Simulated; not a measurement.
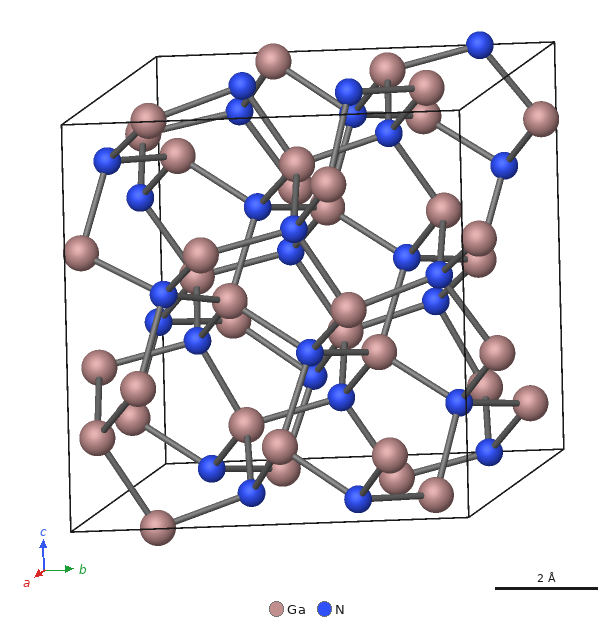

Drawn in the ball-and-stick manner and seen slightly off an axis. The parallelepiped is the simulation cell. Cell: a = 8.302 Å, b = 8.302 Å, c = 8.302 Å, α = 84.36°, β = 84.36°, γ = 84.36°.

It has the composition Ga₂₅N₂₃. Space group R3 (No. 146), lattice rhombohedral (trigonal R). It has 48 atoms to the cell (25 Ga, 23 N). N bonds to four Ga in a distorted tetrahedral arrangement at about 1.9 to 2.0 Å. Counting contacts within bonding distance, the coordination numbers are Ga 4. The bonds build a three-dimensional framework.

It goes back to a structure listed in the Materials Project, repeated into a supercell with a point defect put in. The atoms were relaxed in a fixed cell with the program, DFT PBE, scalar-relativistic, plane waves, PAW.

Timing: a run of the PBE relaxation behind this (48 atoms in its input) took 27 s (wall time) on 4 threads of Intel Xeon Platinum 8488C (Sapphire Rapids), with a peak memory of 0.9 GiB. The host was shared, so the time is rough. The program was a development build.
